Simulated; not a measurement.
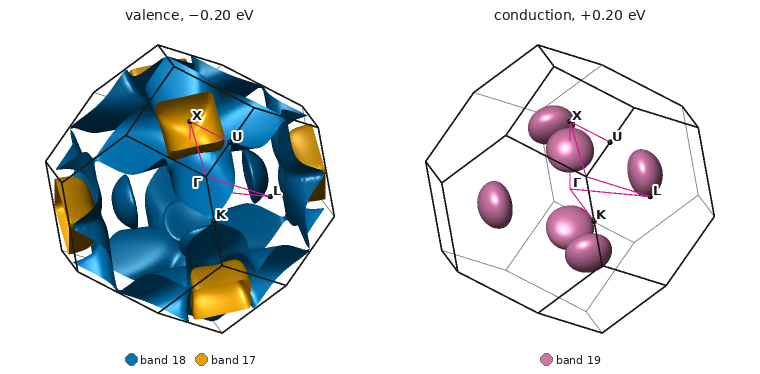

BiF$_{3}$ in space group Fm-3m: constant-energy surfaces at both band edges (energies from each edge).

These are results of DFT PBEsol, scalar-relativistic, plane waves, PAW; levels and slopes on a dense k mesh at the converged density, not measurements. No spin polarisation. The levels come from a k mesh of 34×34×34 points. Cell and positions as given, without relaxation (residual pressure −6 GPa).

Masses come from a second pass at points close to the extrema; at the energies drawn a band may no longer be parabolic.

Is the gap direct or indirect, and how large does the calculation make it?

The gap is indirect, 3.85 eV at this level of theory, which underestimates gaps and can reorder valleys that lie close.

Give the valleys and their effective masses.

Valence band (extrema up to 0.20 eV from the edge): six equivalent maxima at W, principal masses 1.50, 1.50 and 3.73 mₑ; six equivalent maxima on the Γ–X line, 0.15 eV below the edge, principal masses 0.41, 2.61 and 2.61 mₑ. Band 18 forms the valence edge; band 17 begins 0.15 eV lower (at X). The surfaces also take in X, where this band lies 0.15 eV below its edge.
Conduction band (extrema up to 0.20 eV from the edge): six equivalent minima on the Γ–X line, principal masses 0.35, 0.70 and 0.70 mₑ. Band 19 forms the conduction edge.

Where one band's surface lies inside another's, the outer one hides all or part of it.

Spin-orbit coupling, left out here, can change the gap, its kind, the place of the band edges and the masses, since the compound holds Bi.

Run time: the run behind this (4 atoms in its input) took 57 s (wall time) on one thread of Arm Neoverse V1, with a peak memory of 0.76 GiB. Launch command: `dft run input.yaml --threads 1 --pin off --max-ram 3072MiB --backend cpu --events-out ev --progress --plain --runs-dir out`. The host was shared with other jobs. The program was a development build.
